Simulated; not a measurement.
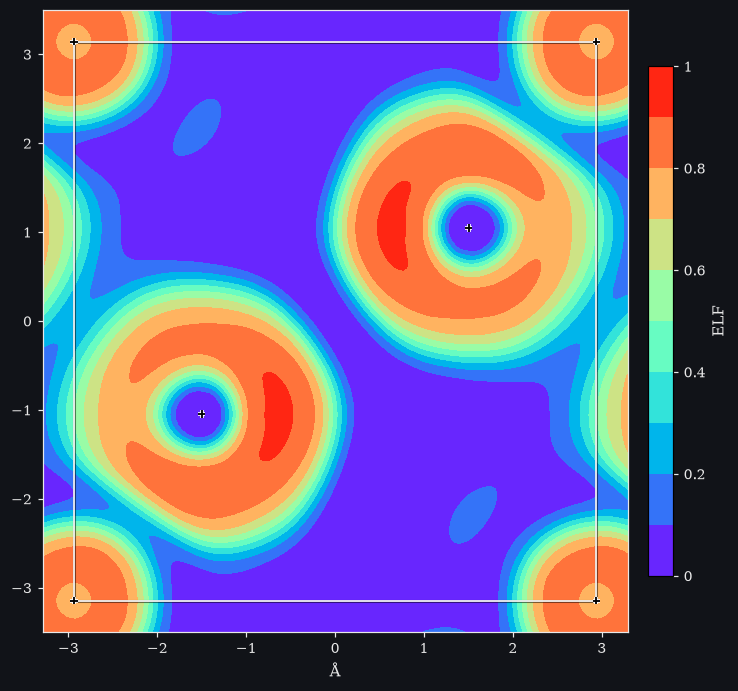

The electron localisation function on a plane through atoms (crosses mark nuclei in the plane).

Method: DFT, PBE, plane waves, PAW.

Candidates:
A. KI, a = 4.91 Å, b = 4.91 Å, c = 7.13 Å, α = 90.00°, β = 90.00°, γ = 90.00°. Space group I4/mmm; started from the measured structure prototype, which need not be the ambient phase; changed on purpose from its base cell (epitaxial xy strain -2.0%).
B. HfS2, a = 3.63 Å, b = 3.63 Å, c = 5.88 Å, α = 90.00°, β = 90.00°, γ = 120.00°. Space group P-3m1; a cell that goes back to a database of computed crystals (as listed there, or changed since), not necessarily the ambient phase; started from the database structure prototype, which need not be the ambient phase; computed pressure about 2 GPa in this cell.

Q: Which system is this?

A: Candidate B: HfS2 on the (110) plane of the conventional cell, which holds Hf and S. Hf–S (2.54 Å): the ELF peaks at about 0.85 in the valence shell of S, 0.8 Å from its nucleus, and is about 0.40 at the midpoint.

Timing: of two timed runs behind this (PBE single point; inputs of 2 to 3 atoms), the shorter took 0.65 s of wall time and the longer 2.1 s, on 4 threads of Arm Neoverse V1 or Intel Xeon 6975P-C (Granite Rapids). The hosts were shared, and the program was a development build.
